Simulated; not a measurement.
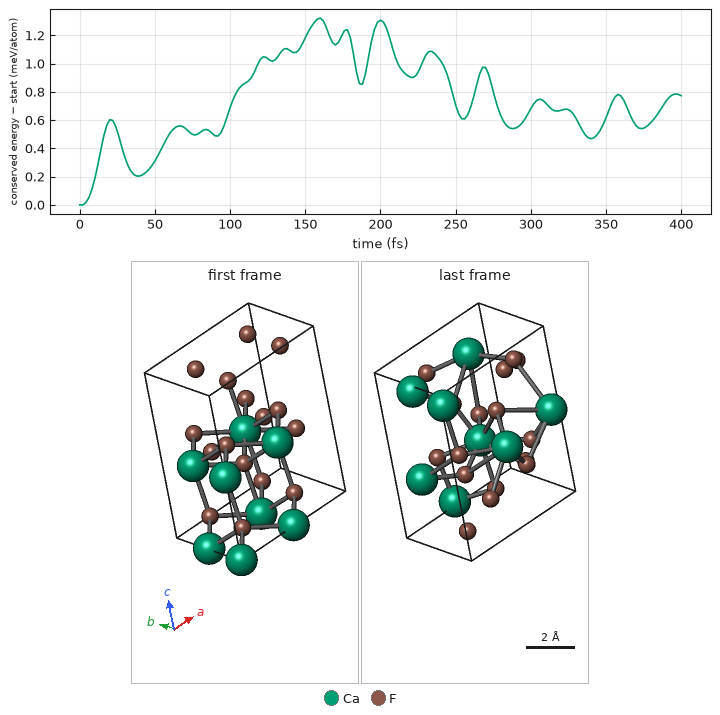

Molecular dynamics of a 24-atom cell of CaF2 (set up in Fm-3m), 400 fs long. Style: ball-and-stick. Shown: the reduced simulation cell, slightly off an axis. Bonds to atoms that aren't drawn are left out. Lengths and directions refer to the drawn axes.

All numbers below come from an electronic-structure code, DFT PBE, scalar-relativistic, plane waves, PAW. Set-up: plane-wave cutoff 420 eV; k-point mesh 2 × 2 × 2; Fermi-Dirac smearing 0.05 eV; Nosé-Hoover thermostat (NVT); set temperature 1500 K; time step 2 fs; thermostat time 50.0 fs.

> Is this trajectory numerically sound?

The conserved quantity stays between −0.00083 and 1.3 meV per atom of its start. A straight-line fit has a slope that amounts to +0.21 meV per atom over 400 fs (0.1 % of the mean kinetic energy), and the ripple about it is 0.4 % of the kinetic energy's fluctuation. With a drift under 2 % and a ripple under 7 %, the integration is accurate. Over the second half the temperature averages 1232 K (spread ±238 K). The potential energy still changes at the end, so equilibrium isn't shown. The potential energy in the second half lies on average 277 meV per atom above the first frame.

Cost: the PBE dynamics run behind this (24 atoms in its input) took 15 min of wall time on 2 threads of Intel Xeon Platinum 8175M (Skylake/Cascade Lake), with a peak memory of 1 GiB. Launch command: `dft run input.yaml --threads 2 --pin off --max-ram 5120MiB --backend cpu --events-out ev --progress --plain --runs-dir out`. The host was shared, and the program was a development build.
